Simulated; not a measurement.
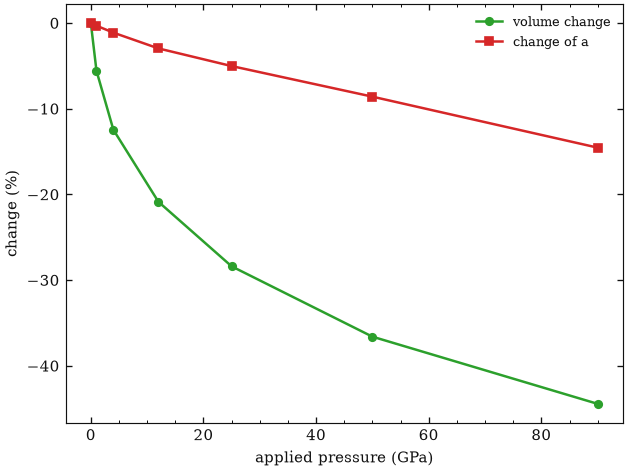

The picture above shows the volume change and change of a against applied pressure for SnS₂, space group P-3m1 (No. 164).

Structure:
```yaml
crystal:
  lattice:
    - [3.65070, 0.00000, 0.00000]
    - [-1.82540, 3.16160, 0.00000]
    - [0.00000, 0.00000, 6.08300]
  atoms:
    - { symbol: Sn, position: [0.00000, 0.00000, 0.00000] }
    - { symbol: S, position: [0.33333, 0.66667, 0.24230] }
    - { symbol: S, position: [0.66667, 0.33333, 0.75770] }
```

How it was computed, with an electronic-structure code: volume, enthalpy and cell of a crystal along a series of hydrostatic pressures at zero temperature, keeping its symmetry; changes are against the given cell; the k mesh follows the cell and the gap; plane waves with PAW datasets, Γ-centred k mesh. Level: PBEsol, no spin polarisation.

```tsv
setting	value
wave cutoff	420 eV
occupations	Gaussian
k mesh at zero pressure	9×9×6
smearing width at zero pressure	0.02 eV
```

The change of b equals the change of a.

> Read off the course of the volume change.

It falls from 0.00 % at applied pressure 0 GPa to −44.44 % at 90 GPa.

> Read off the course of the change of a.

It falls from 0.00 % at applied pressure 0 GPa to −14.54 % at 90 GPa.

Note: a crossing between the sampled k points may be missed; far from the equilibrium volume; narrow smearing for a metal; odd k mesh can miss points on the zone edge.

The computed values:

| applied pressure (GPa) | volume change (%) | change of a (%) |
| --- | --- | --- |
| 0 | 0.00 | 0.00 |
| 1 | −5.57 | −0.31 |
| 4 | −12.45 | −1.12 |
| 12 | −20.86 | −2.96 |
| 25 | −28.39 | −5.02 |
| 50 | −36.60 | −8.59 |
| 90 | −44.44 | −14.54 |

Cost: 7 timed runs behind this (inputs of 3 atoms) needed 40 s to 2.9 min of wall time each (median 63 s), on one thread (processor not recorded). Of these: PBEsol cell relaxation, 63 s. The program was a development build.
